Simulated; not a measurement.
Given this structure:

```
CELL_PARAMETERS angstrom
4.70042 -0.02350 -0.02350
-0.02350 4.70042 -0.02350
-0.02350 -0.02350 4.70042
ATOMIC_POSITIONS crystal
Zr 0.50000 0.00000 0.00000
Zr 0.00000 0.50000 0.00000
Zr 0.00000 0.00000 0.50000
Zr 0.50000 0.50000 0.50000
C 0.00000 0.00000 0.00000
C 0.50000 0.50000 0.00000
C 0.50000 0.00000 0.50000
C 0.00000 0.50000 0.50000
```

Give a crystallographic description of this input.

Answer. The formula is ZrC. Strictly the space group is R-3m (No. 166, within 0.01 Å). It is a distorted form of a face-centred cubic structure, space group Fm-3m (No. 225) within 0.25 Å: rock salt (NaCl type). Atoms per cell: 8 (4 Zr, 4 C). Each Zr has six C in an octahedral arrangement at 2.35 Å. C bonds to six Zr in an octahedral arrangement at 2.35 Å. Not all metal-metal contacts are counted. The bonds build a three-dimensional framework.

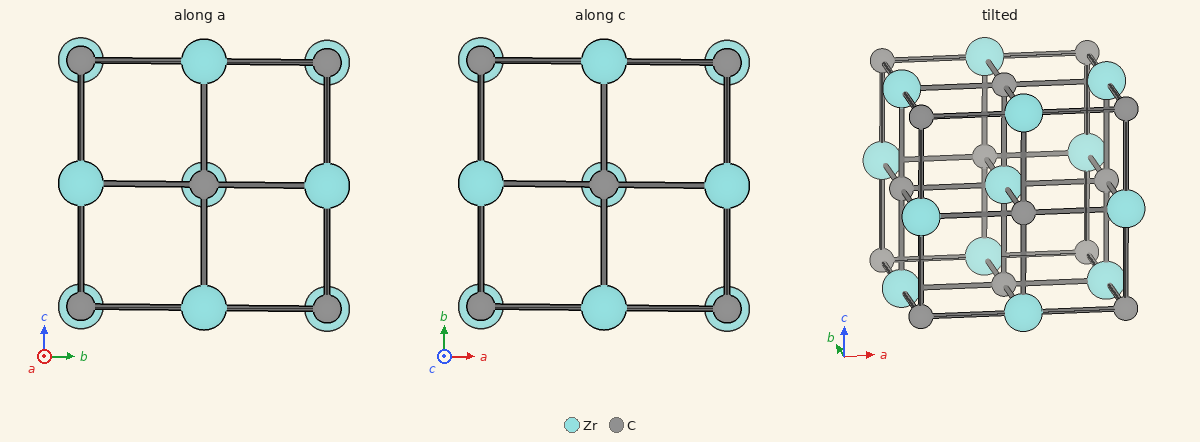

Shown here is a ball-and-stick view of the crystal, taken along the a axis, along the c axis and slightly off an axis. The parallelepiped is the drawn cell (a repeat of the simulation cell).

Origin of the cell: a measured structure from the Crystallography Open Database. The cell was then strained or its atoms displaced on purpose. A calculation with the program used it as input.

At this level of theory the cell isn't at rest (stretched, at -5 GPa), so its distances can differ from those at equilibrium, the more so the softer the solid.

A run of the calculation behind this (2 atoms in its input) took 18 s of wall time on one thread of Intel Xeon Platinum 8488C (Sapphire Rapids), with a peak memory of 0.68 GiB. Command: `dft run input.yaml --threads 1 --pin off --max-ram 3072MiB --backend cpu --events-out ev --progress --plain --runs-dir out`. The host was shared, so the time is rough. The program was a development build.
